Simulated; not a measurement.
The calculation's input:

```
crystal:
  lattice:
    - [4.85979, -5.906314, 0.0]
    - [4.85979, 5.906314, 0.0]
    - [-0.143237, 0.0, 5.09499]
  atoms:
    - { symbol: Li, position: [0.157939, 0.842061, 0.75] }
    - { symbol: Li, position: [0.842061, 0.157939, 0.25] }
    - { symbol: In, position: [0.667079, 0.332921, 0.75] }
    - { symbol: In, position: [0.332921, 0.667079, 0.25] }
    - { symbol: W, position: [0.670521, 0.841555, 0.75297] }
    - { symbol: W, position: [0.158445, 0.329479, 0.74703] }
    - { symbol: W, position: [0.329479, 0.158445, 0.24703] }
    - { symbol: W, position: [0.841555, 0.670521, 0.25297] }
    - { symbol: O, position: [0.591002, 0.698986, 0.068346] }
    - { symbol: O, position: [0.301014, 0.408998, 0.431654] }
    - { symbol: O, position: [0.408998, 0.301014, 0.931654] }
    - { symbol: O, position: [0.698986, 0.591002, 0.568346] }
    - { symbol: O, position: [0.444711, 0.805289, 0.60611] }
    - { symbol: O, position: [0.194711, 0.555289, 0.89389] }
    - { symbol: O, position: [0.555289, 0.194711, 0.39389] }
    - { symbol: O, position: [0.805289, 0.444711, 0.10611] }
    - { symbol: O, position: [0.094283, 0.195028, 0.056887] }
    - { symbol: O, position: [0.804972, 0.905717, 0.443113] }
    - { symbol: O, position: [0.905717, 0.804972, 0.943113] }
    - { symbol: O, position: [0.195028, 0.094283, 0.556887] }
    - { symbol: O, position: [0.934163, 0.309696, 0.605854] }
    - { symbol: O, position: [0.690304, 0.065837, 0.894146] }
    - { symbol: O, position: [0.065837, 0.690304, 0.394146] }
    - { symbol: O, position: [0.309696, 0.934163, 0.105854] }
kpoints:
  mp_grid: { grid: [3, 3, 4] }
scf:
  occupations: { method: fermi_dirac, width: 0.02 }
hamiltonian:
  xc: r2scan
  pseudopotentials: { kind: paw }
output:
  forces: true
  stress: true
  populations: true
  efg:
    quadrupole_moments_barn: { Li: -0.0401, In: 0.772, O: -0.02558 }
    contact_densities: true
  write_density: true
  write_potential: true
  elf: true
  volumetric_format: npy
```

Launched as:

```sh
dft run input.yaml --threads 1 --pin off --max-ram 2560MiB --backend cpu --events-out ev --progress --plain --runs-dir out
```

Below, planes, directions and counts refer to the conventional cell (a = 9.72 Å, b = 11.81 Å, c = 5.10 Å, α = 90.00°, β = 91.61°, γ = 90.00°).

Space group C2/c; a cell that goes back to a database of computed crystals (as listed there, or changed since), not necessarily the ambient phase; not relaxed (largest force 1.4 eV/Å); computed pressure about −12 GPa in this cell.

Level of theory: DFT, r2SCAN, plane-wave PAW, default files, scalar-relativistic.

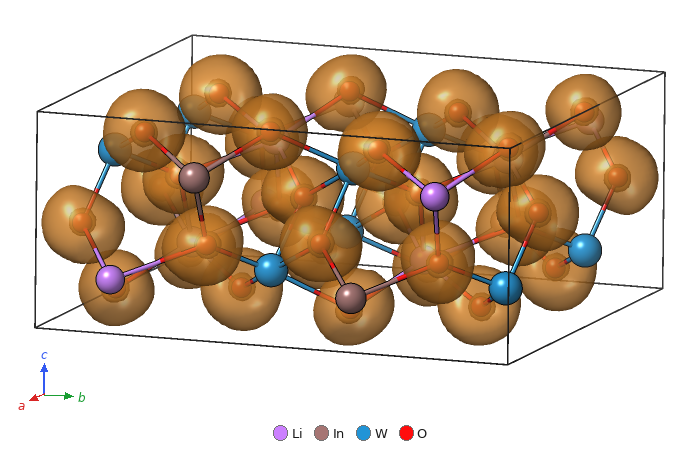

LiInW$_{2}$O$_{8}$. Isosurface of the electron localisation function at 0.65 (orange), seen slightly off an axis. Only the valence region is drawn (cores and ρ < 0.01 e/Å³ removed). Sticks mark near contacts.

Q: Describe the localisation domains.

A: The ELF exceeds this value in 32 regions wrapped around O (the valence shell of each), counted in one cell of 48 atoms. Any copies at cell faces, edges or corners count once. Profiles from the grid: W–O (1.83 Å): the ELF peaks at about 0.80 in the valence shell of O, 0.5 Å from its nucleus, and drops to about 0.30 between the two atoms. Li–O (2.15 Å): the ELF peaks at about 0.85 in the valence shell of O, 0.6 Å from its nucleus, and falls to about 0 next to Li: a closed-shell, largely ionic contact.

Q: Does the calculation give a band gap?

A: It is gapped, with a Kohn–Sham gap of 3.3 eV at the computed k-points (the band edges may lie off the mesh, which would make the gap smaller).

Cost: a run of the calculation behind this (24 atoms in its input) took 91 s of wall time on one thread of Arm Neoverse V2. The host was shared, and the program was a development build.
